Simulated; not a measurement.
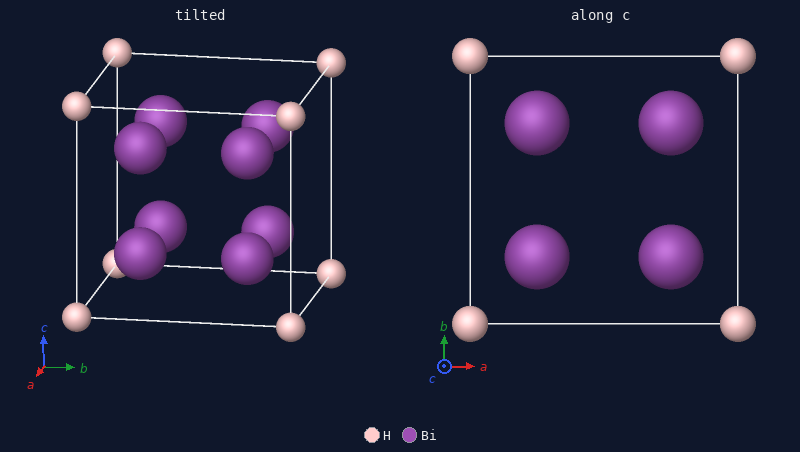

Structure drawing (spheres-only), viewed slightly off an axis and along the c axis. One unit cell is framed, with atoms on its boundary repeated.

State composition, symmetry and coordination.

- The formula is Bi₈H.
- Within 0.01 Å the space group is Pm-3m (No. 221), primitive cubic.
- One cell contains 8 Bi, 1 H, 9 atoms in all.

Provenance: a structure based on an entry of the Materials Project. Earlier steps of the study may have refined or changed the cell and positions. The program was used for an electronic-structure calculation on it.

The PBE single point behind this (9 atoms in its input) took 18 s of wall time on 2 threads of Arm Neoverse V1, with a peak memory of 0.81 GiB. The host was shared with other jobs. The program was a development build.
